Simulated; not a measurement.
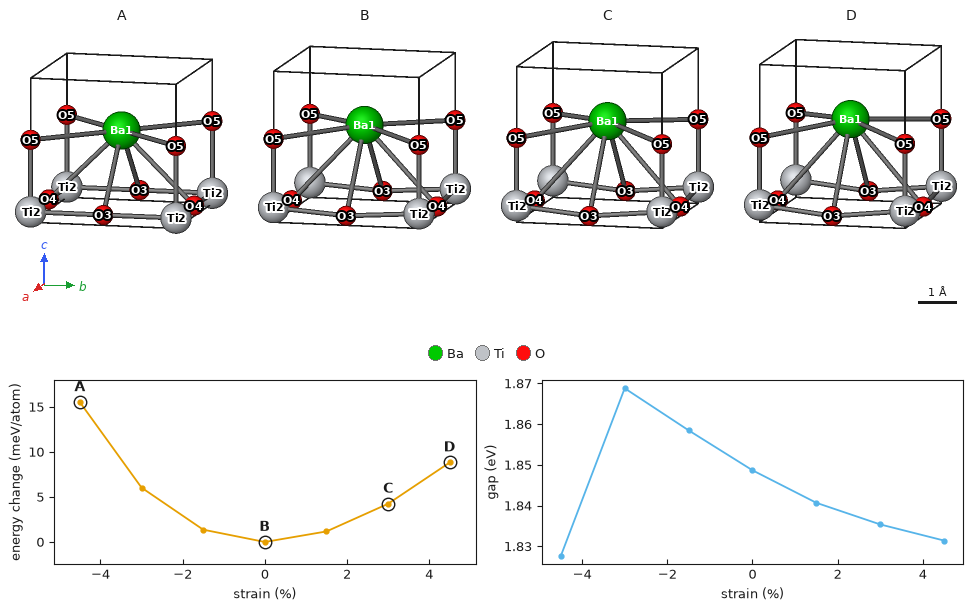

Members of a series of calculations on solid BaTiO₃ (set up in P4mm), marked on the first curve. The picture is a ball-and-stick view of the cell of the calculation, seen slightly off an axis.

All numbers below come from an electronic-structure code, DFT PBEsol, scalar-relativistic, plane waves, PAW. Set-up: plane-wave cutoff 420 eV; k-point mesh 8 × 8 × 8; occupations gaussian; smearing width 0.02 eV; no spin polarisation.

Question: Which kind of strain is it, and how does the structure respond?

Answer: Strain along c alone, the other axes held, atoms relaxed. A (strain −4.5 %): energy change 15.5 meV/atom, volume 12.09 Å³ per atom, gap 1.83 eV. B (strain 0.0 %): energy change 0.0 meV/atom, volume 12.65 Å³ per atom, gap 1.85 eV. C (strain 3.0 %): energy change 4.2 meV/atom, volume 13.03 Å³ per atom, gap 1.84 eV. D (strain 4.5 %): energy change 8.8 meV/atom, volume 13.22 Å³ per atom, gap 1.83 eV. The rest compares A with D. The drawn cell changes as follows: a = b unchanged at 3.955 Å, c 3.862 → 4.226 Å (+9.4 %); the volume changes by +9.4 %. Among the bonded contacts that change: O–Ti 1.931 → 1.803 to 2.423 Å, Ba–O 2.764 → 2.787 to 3.005 Å, O–Ti 1.978 → 1.990 Å.

Wall time of the runs with 5 atoms in the input, where recorded: PBEsol single point, 5.8 s; PBEsol relaxation (6 runs), 33 to 46 s each. They ran on one thread of Intel Xeon 6975P-C (Granite Rapids). Each time covers all that its run computed. The hosts were shared, so the times are rough. The program was a development build.
